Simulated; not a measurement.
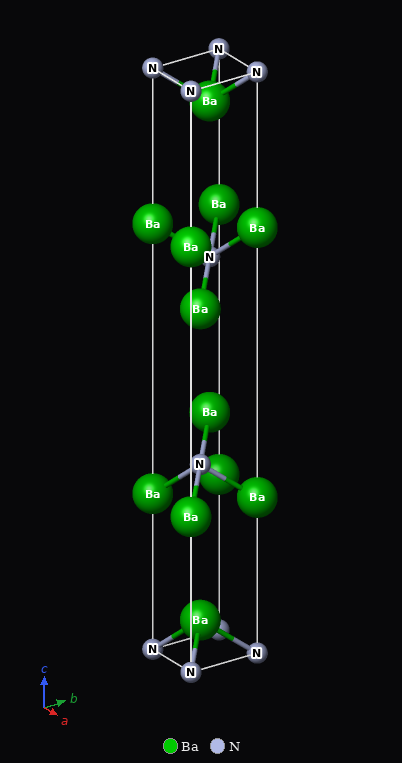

View slightly off an axis, drawn as a ball-and-stick model. The parallelepiped is the conventional unit cell. Cell: a = 4.02 Å, b = 4.02 Å, c = 22.75 Å, α = 90.00°, β = 90.00°, γ = 120.00°.

The structure was taken from a structure as deposited in the Crystallography Open Database. Earlier steps of the study, as a rule a relaxation of our own, may have changed the cell and positions, so they can lie some per cent off the listed ones. It was the input of a calculation with the program.

### What is this?

Chemical formula Ba₂N. It is rhombohedral (trigonal R), space group R-3m (No. 166). In the cell are 6 Ba, 3 N, which makes 3 formula units. Ba bonds to three N in a trigonal pyramidal arrangement at about 2.8 Å. The N atoms are each bonded to six Ba in an octahedral arrangement at about 2.8 Å. The contacts within bonding distance build Ba2N layers parallel to (001).

Run with DFT PBE, scalar-relativistic, plane waves, PAW and these settings: 420 eV cutoff, k-points about 0.18 Å⁻¹ apart, Gaussian smearing of 0.05 eV, no spin polarisation.

### Classify it as metallic or gapped, with the value.

No gap: in this calculation bands cross the Fermi level.

### How are the electrons shared out in a Bader analysis?

Ba +0.87 e; N -1.75 e.

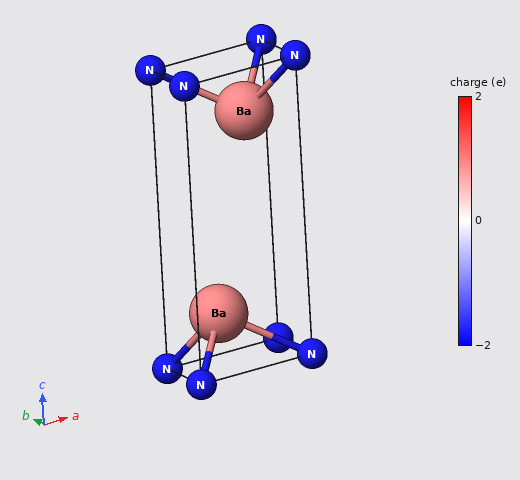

The atoms coloured by those charges. The run's cell of 3 atoms is drawn in a reduced setting, so axes and origin can differ from the first picture.

### Are forces and stress small enough to call this relaxed?

Yes. All forces vanish to within 0.01 eV/Å. The pressure is 0.0 GPa, close to zero.

The PBE single point behind this (3 atoms in its input) took 17 s of wall time on 4 threads of Arm Neoverse V2, with a peak memory of 0.8 GiB. Launch command: `dft run input.yaml --threads 4 --pin off --max-ram 7168MiB --backend cpu --events-out ev --progress --plain --runs-dir out`. The host was shared with other jobs. The program was a development build.
